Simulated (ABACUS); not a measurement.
# Single-point calculation of Ta (part 1 of 2)

Ta (1 atom in the cell), computed with Kohn-Sham DFT of a periodic cell, PBE, PseudoDojo NC SR 0.4.1 PBE standard, no spin polarisation (ABACUS 3.10.1).

The structure derives from an entry of the Crystallography Open Database.

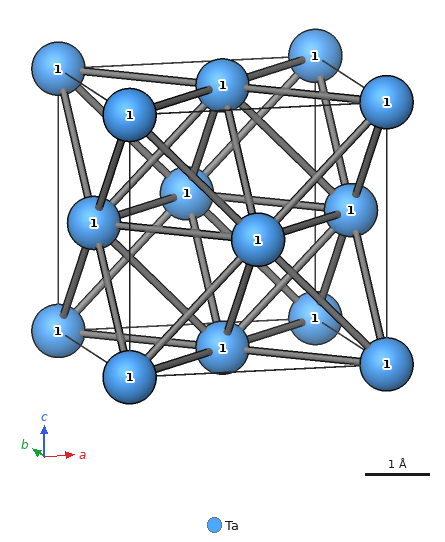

**Figure 1.** The structure as given in the input (ball-and-stick view of the cell 4 times as large as that of the calculation, set on its symmetry axes, seen slightly off an axis; atoms are numbered from 1 in the order of the input).

### Key numbers

```json
{"quantity": "outcome", "value": "converged"}
{"quantity": "space group (tolerance 0.01 Å)", "value": "Fm-3m (225)"}
{"quantity": "electrons treated", "value": "13"}
{"quantity": "free energy", "value": "−1771.3212 eV"}
{"quantity": "Fermi energy", "value": "17.979 eV"}
{"quantity": "gap on the k-point mesh", "value": "none (metallic)"}
{"quantity": "pressure", "value": "0.74 GPa"}
{"quantity": "largest force (length of the vector)", "value": "under 0.001 eV/Å"}
{"quantity": "hardware", "value": "4 threads of Intel Xeon @ 2.90GHz (Ice Lake), 16 GiB of memory available, shared host"}
```

### Remarks

Spin–orbit coupling is left out, which matters for Ta.

### The input
```
INPUT_PARAMETERS
suffix              Ta
calculation         scf
basis_type          pw
pseudo_dir          ./
symmetry            1
dft_functional      pbe
ecutwfc             58
pseudo_rcut         10
nspin               1
nbands              11
ks_solver           dav
smearing_method     fd
smearing_sigma      0.00367493
scf_thr             1e-08
scf_nmax            100
mixing_type         broyden
mixing_beta         0.7
cal_force           1
cal_stress          1
kpar                4
```

### File STRU
```
ATOMIC_SPECIES
Ta 180.9479 Ta.upf

LATTICE_CONSTANT
1.8897261246

LATTICE_VECTORS
0.0000000000 2.1100000000 2.1100000000
2.1100000000 0.0000000000 2.1100000000
2.1100000000 2.1100000000 0.0000000000

ATOMIC_POSITIONS
Direct

Ta
0.0
1
0.0000000000 0.0000000000 0.0000000000 1 1 1
```

### File KPT
```
K_POINTS
0
Gamma
11 11 11 0 0 0
```

Launched with:
```bash
OMP_NUM_THREADS=1 mpirun -np 4 abacus > log
```

### What the program printed
```
ABACUS v3.10.1

               Atomic-orbital Based Ab-initio Computation at UStc

 ------------------------------------------------------------------------------------

 READING GENERAL INFORMATION
                           global_out_dir = OUT.Ta/
                           global_in_card = INPUT
                               pseudo_dir = ./
                              orbital_dir =
                                    DSIZE = 4
                                    GSIZE = 1

 READING UNITCELL INFORMATION
                                    ntype = 1
                  lattice constant (Bohr) = 1.88973
              lattice constant (Angstrom) = 1

 READING ATOM TYPE 1
                               atom label = Ta
                      L=0, number of zeta = 1
                      L=1, number of zeta = 1
                      L=2, number of zeta = 1
             number of atom for this type = 1

                        TOTAL ATOM NUMBER = 1
DIRECT COORDINATES
    atom                   x                   y                   z     mag                  vx                  vy                  vz
taud_Ta1            0.0000000000        0.0000000000        0.0000000000  0.0000        0.0000000000        0.0000000000        0.0000000000

                          Volume (Bohr^3) = 126.787
                             Volume (A^3) = 18.7878

 Lattice vectors: (Cartesian coordinate: in unit of a_0)
                   +0               +2.11               +2.11
                +2.11                  +0               +2.11
                +2.11               +2.11                  +0
 Reciprocal vectors: (Cartesian coordinate: in unit of 2 pi/a_0)
            -0.236967           +0.236967           +0.236967
            +0.236967           -0.236967           +0.236967
            +0.236967           +0.236967           -0.236967
 The esolver type has been set to : ksdft_pw

                PAO radial cut off (Bohr) = 10

 Read in pseudopotential file is Ta.upf
                     pseudopotential type = NC
          exchange-correlation functional = PBE
                 nonlocal core correction = 1
                        valence electrons = 13
                                     lmax = 3
                           number of zeta = 4
                     number of projectors = 8
                           L of projector = 0
                           L of projector = 0
                           L of projector = 1
                           L of projector = 1
                           L of projector = 2
                           L of projector = 2
                           L of projector = 3
                           L of projector = 3
     initial pseudo atomic orbital number = 10

 SETUP THE ELECTRONS NUMBER
            electron number of element Ta = 13
      total electron number of element Ta = 13
            AUTOSET number of electrons:  = 13
                           occupied bands = 7
                                   NBANDS = 11
                                   NLOCAL = 9

%%%%%%%%%%%%%%%%%%%%%%%%%%%%%%%%%%%%%%%%%%%%%%%%%%%%%%%%%%%%%%%%%%%%%%%%%%%%%%%%%%%%%%%%%%%%%%%%%%%%%%%%%%
 Warning: the number of valence electrons in pseudopotential > 5 for Ta: [Xe] 4f14 5d3 6s2
 Pseudopotentials with additional electrons can yield (more) accurate outcomes, but may be less efficient.
 If you're confident that your chosen pseudopotential is appropriate, you can safely ignore this warning.
%%%%%%%%%%%%%%%%%%%%%%%%%%%%%%%%%%%%%%%%%%%%%%%%%%%%%%%%%%%%%%%%%%%%%%%%%%%%%%%%%%%%%%%%%%%%%%%%%%%%%%%%%%

 SETUP THE PLANE WAVE BASIS
 energy cutoff for charge/potential (unit:Ry) = 232
            fft grid for charge/potential = [ 27, 27, 27 ]
                        fft grid division = [ 1, 1, 1 ]
        big fft grid for charge/potential = [ 27, 27, 27 ]
                                     nbxx = 19683
                                     nrxx = 19683

 SETUP PLANE WAVES FOR CHARGE/POTENTIAL
                    number of plane waves = 7631
                         number of sticks = 511

 PARALLEL PW FOR CHARGE/POTENTIAL
     PROC   COLUMNS(POT)             PW
        1            511           7631
 --------------- sum -------------------
        1            511           7631
                            number of |g| = 127
                                  max |g| = 20.889
                                  min |g| = 0

----------- Double Check Mixing Parameters Begin ------------
mixing_type: broyden
mixing_beta: 0.7
mixing_gg0: 1
mixing_gg0_min: 0.1
mixing_ndim: 8
----------- Double Check Mixing Parameters End ------------

 LATTICE VECTORS: (CARTESIAN COORDINATE: IN UNIT OF A0)
                   +0               +2.11               +2.11
                +2.11                  +0               +2.11
                +2.11               +2.11                  +0
                       right hand lattice = 1
                                   NORM_A = 2.98399
                                   NORM_B = 2.98399
                                   NORM_C = 2.98399
                           ALPHA (DEGREE) = 60
                           BETA  (DEGREE) = 60
                           GAMMA (DEGREE) = 60

 The lattice vectors have been changed (STRU_SIMPLE.cif)

(for optimal symmetric configuration:)
                             BRAVAIS TYPE = 3
                     BRAVAIS LATTICE NAME = 03. Cubic F (face-centered)
                                    ibrav = 3
                                    IBRAV = 3
                                  BRAVAIS = FACE CENTERED CUBIC
                       LATTICE CONSTANT A = 4.22
Original cell was already a primitive cell.
                        ROTATION MATRICES = 48
              PURE POINT GROUP OPERATIONS = 48
                   SPACE GROUP OPERATIONS = 48
                              POINT GROUP = O_h
               POINT GROUP IN SPACE GROUP = O_h

 SETUP K-POINTS
                                    nspin = 1
                   Input type of k points = Monkhorst-Pack(Gamma)
                                   nkstot = 1331
                       right hand lattice = 1
(for reciprocal lattice: )
                             BRAVAIS TYPE = 2
                     BRAVAIS LATTICE NAME = 02. Cubic I (body-centered)
                                    ibrav = 2
                       right hand lattice = 1
(for k-lattice: )
                             BRAVAIS TYPE = 2
                     BRAVAIS LATTICE NAME = 02. Cubic I (body-centered)
                                    ibrav = 2
                       right hand lattice = 1
                        ROTATION MATRICES = 48
                               nkstot_ibz = 56
K-POINTS REDUCTION ACCORDING TO SYMMETRY
     IBZ    DIRECT_X    DIRECT_Y    DIRECT_Z  WEIGHT  ibz2bz
       1  0.00000000  0.00000000  0.00000000  0.0008       0
       2  0.09090909  0.09090909  0.09090909  0.0060       1
       3  0.18181818  0.18181818  0.18181818  0.0060       2
       4  0.27272727  0.27272727  0.27272727  0.0060       3
       5  0.36363636  0.36363636  0.36363636  0.0060       4
       6  0.45454545  0.45454545  0.45454545  0.0060       5
       7  0.09090909  0.09090909  0.00000000  0.0045      12
       8  0.18181818  0.18181818  0.09090909  0.0180      13
       9  0.27272727  0.27272727  0.18181818  0.0180      14
      10  0.36363636  0.36363636  0.27272727  0.0180      15
      11  0.45454545  0.45454545  0.36363636  0.0180      16
      12 -0.45454545  0.45454545  0.45454545  0.0180      17
      13  0.45454545  0.36363636  0.36363636  0.0180      18
      14  0.36363636  0.27272727  0.27272727  0.0180      19
      15  0.27272727  0.18181818  0.18181818  0.0180      20
      16  0.18181818  0.09090909  0.09090909  0.0090      21
      17  0.18181818  0.18181818  0.00000000  0.0045      24
      18  0.27272727  0.27272727  0.09090909  0.0180      25
      19  0.36363636  0.36363636  0.18181818  0.0180      26
      20  0.45454545  0.45454545  0.27272727  0.0180      27
      21 -0.36363636  0.45454545  0.45454545  0.0180      28
      22 -0.45454545  0.36363636  0.36363636  0.0180      29
      23  0.45454545  0.27272727  0.27272727  0.0180      30
      24  0.36363636  0.18181818  0.18181818  0.0090      31
      25  0.27272727  0.27272727  0.00000000  0.0045      36
      26  0.36363636  0.36363636  0.09090909  0.0180      37
      27  0.45454545  0.45454545  0.18181818  0.0180      38
      28 -0.27272727  0.45454545  0.45454545  0.0180      39
      29 -0.36363636  0.36363636  0.36363636  0.0180      40
      30 -0.45454545  0.27272727  0.27272727  0.0090      41
[... 26 further k points ...]

                               nkstot now = 56
[... K-POINTS DIRECT COORDINATES: 56 rows ...]

           k-point number in this process = 14
       minimum distributed K point number = 14
[... stars of the k points ...]

[... K-POINTS CARTESIAN COORDINATES: 14 rows ...]

[... K-POINTS DIRECT COORDINATES: 14 rows ...]

 SETUP PLANE WAVES FOR WAVE FUNCTIONS
     energy cutoff for wavefunc (unit:Ry) = 58
              fft grid for wave functions = [ 27, 27, 27 ]
                    number of plane waves = 1459
                         number of sticks = 163

 PARALLEL PW FOR WAVE FUNCTIONS
     PROC   COLUMNS(POT)             PW
        1            163           1459
 --------------- sum -------------------
        1            163           1459

 SETUP NONLOCAL PSEUDOPOTENTIALS IN PLANE WAVE BASIS
 Ta non-local projectors:
 projector 1 L=0
 projector 2 L=0
 projector 3 L=1
 projector 4 L=1
 projector 5 L=2
 projector 6 L=2
 projector 7 L=3
 projector 8 L=3
      TOTAL NUMBER OF NONLOCAL PROJECTORS = 32

 Init Non-Local PseudoPotential table :
 Init Non-Local-Pseudopotential done.

                                     npwx = 951

 Make real space PAO into reciprocal space.
       max mesh points in Pseudopotential = 1001
     dq(describe PAO in reciprocal space) = 0.01
                                    max q = 918
```
